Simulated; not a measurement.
Read the following structure.

```yaml
crystal:
  lattice:
    - [2.90359, 0.00000, 0.00000]
    - [0.00000, 10.41018, 0.00000]
    - [0.00000, 0.00000, 19.50774]
  atoms:
    - { symbol: Ta, position: [0.00000, 0.75000, 0.38531] }
    - { symbol: Ta, position: [0.00000, 0.25000, 0.38531] }
    - { symbol: N, position: [0.00000, 0.00000, 0.38531] }
    - { symbol: N, position: [0.00000, 0.50000, 0.38531] }
    - { symbol: Ta, position: [0.50000, 0.00000, 0.46233] }
    - { symbol: Ta, position: [0.50000, 0.50000, 0.46233] }
    - { symbol: N, position: [0.00000, 0.66004, 0.47590] }
    - { symbol: N, position: [0.00001, 0.11331, 0.52303] }
    - { symbol: N, position: [0.00001, 0.88676, 0.52316] }
    - { symbol: N, position: [0.99998, 0.34005, 0.47588] }
    - { symbol: Ta, position: [0.50002, 0.74160, 0.54534] }
    - { symbol: Ta, position: [0.50001, 0.25839, 0.54527] }
    - { symbol: Ta, position: [0.00017, 0.49990, 0.61169] }
    - { symbol: Ta, position: [0.99998, 0.00021, 0.60350] }
    - { symbol: N, position: [0.00000, 0.68971, 0.61469] }
    - { symbol: N, position: [0.00000, 0.31004, 0.61469] }
```

### Describe what this structure looks like.

Chemical formula TaN. Cell content 8 Ta, 8 N; Z = 8.

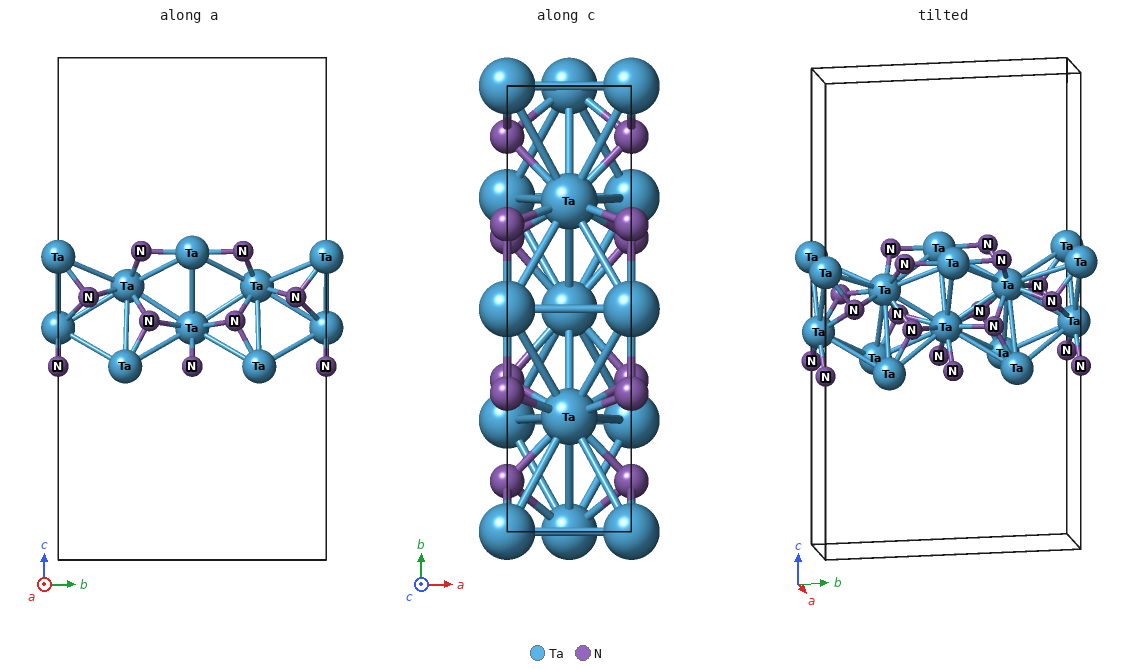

A ball-and-stick rendering, viewed along the a axis, along the c axis and slightly off an axis. One simulation cell is framed, with atoms on its boundary repeated. Colours: tantalum blue, nitrogen purple.

The model was built from a structure based on an entry of the Crystallography Open Database, from which, or from its relaxed cell, a slab was cut. The cell was then strained or its atoms displaced on purpose. The atoms were relaxed in a fixed cell with the program, DFT PBEsol, scalar-relativistic, plane waves, PAW, but for six held in place.

Some atoms or directions were held in place while the rest relaxed, and force components of up to 2.4 eV/Å remain.

Cost: the PBEsol relaxation behind this (16 atoms in its input) took 5.3 min of wall time on 4 threads of Intel Xeon 6975P-C (Granite Rapids), with a peak memory of 2 GiB. Command: `dft run input.yaml --threads 4 --pin off --max-ram 10240MiB --backend cpu --events-out ev --progress --plain --runs-dir out`. The host was shared, and the program was a development build.
